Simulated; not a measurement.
# ZrO2: field-gradient calculation

System: ZrO2 (6 atoms in the cell).
Method: DFT, PBE, plane waves, PAW, no spin polarisation.

The structure derives from a Materials Project entry. Figures and captions count atoms from 1; the log counts them from 0 in places.

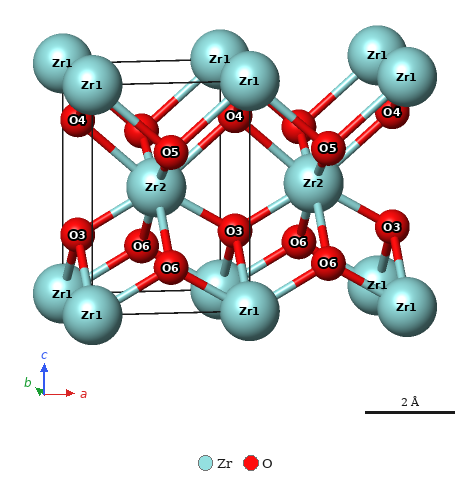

Fig. 1: The structure as given in the input (ball-and-stick view of the cell of the calculation, repeated 2 × 1 × 1, seen slightly off an axis; atoms are numbered from 1 in the order of the input).

Input file
```yaml
crystal:
  lattice:
    - [3.60016846, 0.0, 0.0]
    - [0.0, 3.60016846, 0.0]
    - [0.0, 0.0, 5.22515604]
  atoms:
    - { symbol: Zr, position: [0.0, 0.0, 0.0] }
    - { symbol: Zr, position: [0.5, 0.5, 0.5] }
    - { symbol: O, position: [0.0, 0.5, 0.30177491] }
    - { symbol: O, position: [0.0, 0.5, 0.80177491] }
    - { symbol: O, position: [0.5, 0.0, 0.69822509] }
    - { symbol: O, position: [0.5, 0.0, 0.19822509] }
kpoints:
  mp_grid: { grid: [5, 5, 4] }
scf:
  occupations: { method: fermi_dirac, width: 0.02 }
  initial_density: { chi_scale: 0.0 }
hamiltonian:
  xc: pbe
  pseudopotentials: { kind: paw, frozen_core: stored }
output:
  forces: true
  stress: true
  populations: true
  efg: { quadrupole_moments_barn: { Zr: -0.176, O: -0.02558 } }
accuracy: low
```

Launch command:
```bash
dft run input.yaml --threads 1 --pin off --max-ram 3072MiB --backend cpu --events-out ev --progress --plain --runs-dir out
```

Log
```
Zr: output.efg is read without spin–orbit coupling, which moves field gradients at and beside such atoms by some per cent and up to a factor of two; PAW files take it under magnetization.noncollinear and magnetization.spin_orbit
Engine: dft, x86_64-unknown-linux-gnu
Pseudopotentials: kind: paw
Pseudopotential: Zr, paw, valence charge 12, recommended cutoff 420 eV (normal), Zr.paw
Pseudopotential: O, paw, valence charge 6, recommended cutoff 420 eV (normal), O.paw
Functional definition: PBE
  parameter kappa = 0.804
  parameter beta = 0.06672455060314922
  exchange = pbe_x(kappa = kappa, mu = beta*pi^2/3)
  correlation = pbe_c(beta = beta)
Crystal: 6 atoms, lattice volume = 67.724 Å³
Basis set: ecut = 420 eV, 1297 PW (Γ), exchange–correlation on 50×50×72 points (8 copies of the dense FFT grid, shifted against one another)
Bands: 30, of which v1, the nominal top of the filled ones, is band 24 counted from 1 (23 counted from 0)
Symmetry: 16 space group operations
Space group: P42/nmc (ITA 137), of the structure as read, at distance tolerance 4.1e-5 Å
k-points: 18 of 100
Non-local potential: Zr, projectors of the file, l = 0: 3, l = 1: 2, l = 2: 2, l = 3: 2
Non-local potential: O, projectors of the file, l = 0: 2, l = 1: 2, l = 2: 1
PAW form: soft (Blöchl's): semilocal exchange-correlation on the pseudo side does not see the compensation charge
PAW one-centre angular grid: Zr, 590 points (default); XC on 64 Gauss nodes
PAW one-centre angular grid: O, 110 points (default); XC on 64 Gauss nodes
Initial density: superposition of atomic densities (chi_scale 0, normalization cell)
Initial wavefunctions: pseudopotential atomic-orbital guess
Functional: x = pbe(κ = 0.804, μ = 0.2195149727645171), c = pbe(β = 0.06672455060314922)
SCF iter   1: F=—  HF=-10656.059266 eV  |F-HF|=—  |Δ(HF+E_count)|=         —  Δρ=2.01e-1  dr2=2.93e1  ethr=3.10e-3  ⟨swp⟩=5.0  Hψ=1923  notcnv=0
preconditioner: auto → Resta (q_TF=auto, 2.576 Å⁻¹)  ε∞=3.6  [insulator: Δε(μ)=7.505 eV  Ē_g=18.512 eV  σ=0.020 eV  W_gap=1.00  n_scr=20 (ndim 8)  ℏωp=29.9 eV  f_vac=0.000  D(μ)=0.00/eV (n_scr^D=0)  ε∞_Penn≈3.6]
SCF iter   2: F=—  HF=-10648.042688 eV  |F-HF|=—  |Δ(HF+E_count)|=    8.02e0  Δρ=6.94e-2  dr2=1.18e0  ethr=3.10e-3  ⟨swp⟩=3.2  Hψ=1352  notcnv=0  defer=36
SCF iter   3: F=—  HF=-10647.850534 eV  |F-HF|=—  |Δ(HF+E_count)|=   1.92e-1  Δρ=3.16e-2  dr2=3.94e-1  ethr=2.45e-3  ⟨swp⟩=2.6  Hψ=951  notcnv=0  defer=36
SCF iter   4: F=—  HF=-10647.822791 eV  |F-HF|=—  |Δ(HF+E_count)|=   2.77e-2  Δρ=5.61e-3  dr2=1.52e-2  ethr=8.21e-4  ⟨swp⟩=2.1  Hψ=771  notcnv=0  defer=36
SCF iter   5: F=—  HF=-10647.829273 eV  |F-HF|=—  |Δ(HF+E_count)|=   6.48e-3  Δρ=2.34e-3  dr2=5.19e-3  ethr=3.17e-5  ⟨swp⟩=2.7  Hψ=968  notcnv=0  defer=36
SCF iter   6: F=—  HF=-10647.828610 eV  |F-HF|=—  |Δ(HF+E_count)|=   6.63e-4  Δρ=3.16e-4  dr2=8.91e-5  ethr=1.08e-5  ⟨swp⟩=2.0  Hψ=792  notcnv=0  defer=36
SCF iter   7: F=—  HF=-10647.828588 eV  |F-HF|=—  |Δ(HF+E_count)|=   2.21e-5  Δρ=6.69e-5  dr2=2.14e-6  ethr=1.86e-7  ⟨swp⟩=2.1  Hψ=844  notcnv=0  defer=36
SCF iter   8: F=—  HF=-10647.828591 eV  |F-HF|=—  |Δ(HF+E_count)|=   3.03e-6  Δρ=1.81e-5  dr2=2.69e-7  ethr=4.45e-9  ⟨swp⟩=2.0  Hψ=898  notcnv=0  defer=36
SCF iter   9: F=-10647.828591 eV  HF=-10647.828591 eV  |F-HF|=5.53e-9  |Δ(HF+E_count)|=   2.56e-8  Δρ=3.91e-6  dr2=1.19e-8  ethr=2.08e-10  ⟨swp⟩=10.3  Hψ=2531  notcnv=0
SCF 1 converged in 9 iterations: F = -10647.828591 eV  dr2 = 1.19e-8
  greatest PAW one-centre occupation: 0.995 electrons in one spin orbital (limit 2), on the Zr atom at site 1 (counted from 0), in its partial waves of l = 0
```

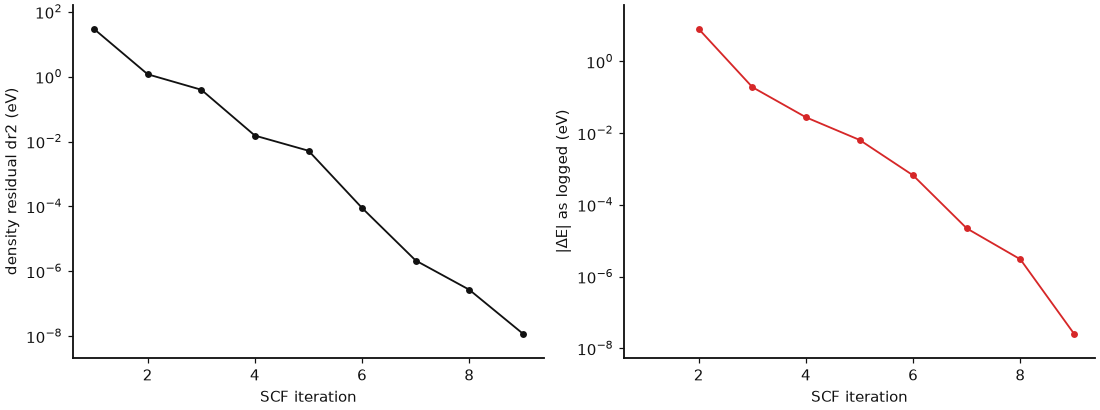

Fig. 2: Convergence of the self-consistent field: density residual dr2 and size of the energy change against the SCF iteration. The residual falls at every step.

```
SCF converged after 9 iterations
Free energy (F): -10647.828591 eV
Harris-Foulkes:  -10647.828591 eV  (|F-HF|=5.53e-9)
Internal energy: -10647.828591 eV  (E = F + TS)
E sigma→0 (E₀):  -10647.828591 eV
Fermi energy:    13.144754 eV
--- Per-component energies (eV) ---
  E_band       = -145.393047
  E_kinetic    = 1375.395877
  E_local      = -2350.651552  (includes V_loc(G=0)·N_el)
  E_nonlocal   = 343.002305
  E_hartree    = 776.246853
  E_xc         = -623.790596
  E_vxc        = -765.463733  (∫ρ·V_xc dr)
  E_paw        = -6537.914809  (= ΣΔE_a)
  E_vpaw       = -300.179805  (= ΣTr[D̂ρ^β])
  E_aug_tail   = 0.010103  (compensation charges beyond the density's cutoff)
  E_ewald      = -3630.126773
  E_smearing   = -0.000000  (= −TS)
  E_closure    = -0.000000  (closes the sum)
  Σ components = -10647.828591   (vs F -10647.828591, Δ=0.00e0)
--- Forces (eV/Å), atoms counted from 1 ---
  atom   1  Zr     0.00000000     0.00000000     0.00000000
  atom   2  Zr     0.00000000     0.00000000     0.00000000
  atom   3  O      0.00000000     0.00000000     0.00837898
  atom   4  O      0.00000000     0.00000000     0.00837898
  atom   5  O      0.00000000     0.00000000    -0.00837898
  atom   6  O      0.00000000     0.00000000    -0.00837898
  max |Σ_I F_I| component: 1.39e-17 eV/Å
--- Stress (GPa, compression-positive) ---
        3.870374       0.000000       0.000000
        0.000000       3.870374       0.000000
        0.000000       0.000000       3.484080
  P = ⅓ Tr σ = 3.7416 GPa (37.416 kbar)
--- PAW observables at the nuclei: V_zz in 10²¹ V/m², potentials from the cell's mean, atoms counted from 1 ---
  atom   1  Zr V_zz =    +5.535850   η = 0.0000   by run symmetry: allowed   C_q = -23.5587 MHz
            electrostatic potential = -5926.102400 V   contact ρ = none
  atom   2  Zr V_zz =    +5.535850   η = 0.0000   by run symmetry: allowed   C_q = -23.5587 MHz
            electrostatic potential = -5926.102400 V   contact ρ = none
  atom   3  O  V_zz =    +0.815021   η = 0.1282   by run symmetry: allowed   C_q = -0.5041 MHz
            electrostatic potential = -628.510729 V   contact ρ = none
  atom   4  O  V_zz =    +0.815021   η = 0.1282   by run symmetry: allowed   C_q = -0.5041 MHz
            electrostatic potential = -628.510729 V   contact ρ = none
  atom   5  O  V_zz =    +0.815021   η = 0.1282   by run symmetry: allowed   C_q = -0.5041 MHz
            electrostatic potential = -628.510729 V   contact ρ = none
  atom   6  O  V_zz =    +0.815021   η = 0.1282   by run symmetry: allowed   C_q = -0.5041 MHz
            electrostatic potential = -628.510729 V   contact ρ = none
--- Band table (eV; the first three rows and the last of 18) ---
  k-point 0: bands = ["-36.3140", "-36.2624", "-14.8617", "-14.3323", "-14.3323", "-14.2243", "-14.1871", "-14.1871", "-6.4208", "-5.2034", "-4.5888", "-4.2859", "6.2448", "6.5009", "6.6665", "6.6665", "8.7105", "8.7105", "9.8066", "9.8066", "10.3968", "10.9548", "11.0068", "11.0068", "15.1579", "15.6740", "16.3478", "16.3971", "17.6944", "17.9903"]
  k-point 1: bands = ["-36.3064", "-36.2700", "-14.7785", "-14.3295", "-14.3114", "-14.3114", "-14.2086", "-14.2086", "-6.1682", "-5.0809", "-4.8884", "-4.4269", "6.7202", "6.8394", "6.8394", "7.0521", "8.1340", "8.1340", "9.5673", "10.1053", "10.2618", "10.2618", "11.0468", "11.0468", "15.3080", "15.9024", "16.1439", "16.4143", "18.3741", "18.7900"]
  k-point 2: bands = ["-36.2882", "-36.2882", "-14.5647", "-14.5647", "-14.2643", "-14.2643", "-14.2561", "-14.2561", "-5.5475", "-5.5475", "-4.7666", "-4.7666", "7.2547", "7.2547", "7.4659", "7.4659", "7.9934", "7.9934", "8.4533", "8.4533", "10.5674", "10.5674", "11.0878", "11.0878", "15.6998", "15.6998", "16.3110", "16.3110", "19.4637", "19.4637"]
  k-point 17: bands = ["-36.2580", "-36.2580", "-14.6915", "-14.6915", "-14.6526", "-14.6526", "-14.3333", "-14.3333", "-4.7650", "-4.7650", "-4.6785", "-4.6785", "6.9676", "6.9676", "7.4522", "7.4522", "8.8311", "8.8311", "9.1743", "9.1743", "10.1216", "10.1216", "10.8311", "10.8311", "16.1607", "16.1607", "16.5828", "16.5828", "17.6923", "17.6923"]
--- Löwdin populations: 6 sites ---
  site symbol       q [e]
     0     Zr     10.5500
     1     Zr     10.5500
     2      O      6.6753
     3      O      6.6753
     4      O      6.6753
     5      O      6.6753
  spilling = 0.004147 (of n_electrons = 48.000000)
```

File populations.tsv
```
# site	symbol	l	j	q
# orbitals = lowdin
# n_electrons = 48.000000
# spilling = 0.004147
0	Zr	0_4S	-	1.953346
0	Zr	0_5S	-	0.414623
0	Zr	1_4P	-	5.978798
0	Zr	2_4D	-	2.203197
1	Zr	0_4S	-	1.953346
1	Zr	0_5S	-	0.414623
1	Zr	1_4P	-	5.978798
1	Zr	2_4D	-	2.203197
2	O	0_2S	-	1.720040
2	O	1_2P	-	4.955214
3	O	0_2S	-	1.720040
3	O	1_2P	-	4.955214
4	O	0_2S	-	1.720040
4	O	1_2P	-	4.955214
5	O	0_2S	-	1.720040
5	O	1_2P	-	4.955214
```

Summary

| quantity | value |
| --- | --- |
| outcome | converged |
| space group (tolerance 0.01 Å) | P4₂/nmc (137) |
| electrons treated | 48 |
| free energy | −10647.8286 eV |
| Fermi energy | 13.145 eV |
| gap on the k-point mesh | 4.06 eV |
| pressure | 3.74 GPa |
| field gradient V_zz (10²¹ V/m²) | Zr 5.54, Zr 5.54, O 0.82, O 0.82, O 0.82, O 0.82 |
| largest force (length of the vector), held atoms and coordinates included | 0.008 eV/Å |
| hardware | 1 thread of Intel Xeon @ 2.90GHz (Ice Lake), 64 GiB of memory available, shared host |
| wall time | 2.7 s |
| peak memory | 0.39 GiB |

Notes

Settings chosen away from the usual ones: scf.initial_density.chi_scale = 0.0, accuracy = "low". These settings are looser than, or depart from, a standard set-up, so the numbers are not reference values for this system. The program warns: the field gradients leave out spin–orbit coupling. The input asks for low accuracy.
